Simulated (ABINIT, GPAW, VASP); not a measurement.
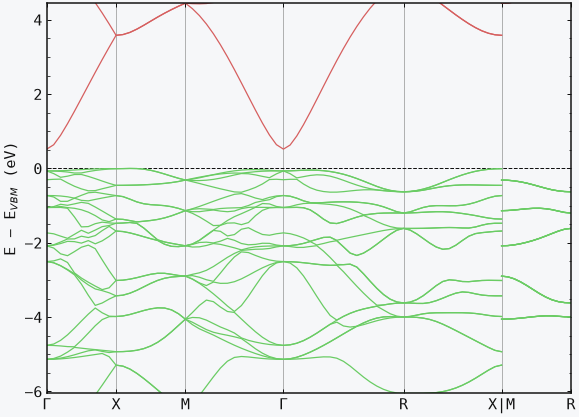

Band structure. Energies are counted from the top of the valence band.

Which of these calculations gave it?
A. ZrO$_{2}$, space group P4_2/nmc, 6 atoms in the cell (a = 3.596 Å, c = 5.177 Å (tetragonal axes)); LDA
B. zincblende CdTe, space group F-43m, 2 atoms in the primitive cell (cubic a = 6.622 Å); TB-mBJ
C. rocksalt NaF, space group Fm-3m (No. 225), 2 atoms in the primitive cell (cubic a = 4.694 Å); PBE
D. SnO$_{2}$, space group Pa-3, 12 atoms in the cell (cubic a = 5.175 Å); PBEsol

Answer. D. The material is gapped. The gap along this path is 0.52 eV and indirect, from the valence-band top between X and M to the conduction-band bottom at Γ; the smallest direct gap is 0.59 eV, at Γ. At X the top valence band lies only 0.01 eV lower. The direct gaps are 3.59 eV at X and 0.59 eV at Γ. A simple cubic lattice: the path Γ–X–M–Γ–R–X|M–R runs through the special points of its Brillouin zone.

Computed with GPAW 26.7.0: PBEsol, PAW data sets generated in the run's folder for this functional, no spin polarisation, no spin-orbit coupling, 4×4×4 k mesh, 800 eV cutoff.

LDA, GGA and most meta-GGA functionals understate gaps. The cell is at −9 GPa in this functional. The usual form of SnO2 is rutile.

Timing: PBEsol band structure in GPAW (12 atoms), 7.2 min on one thread. The hosts were shared, so the times are rough.
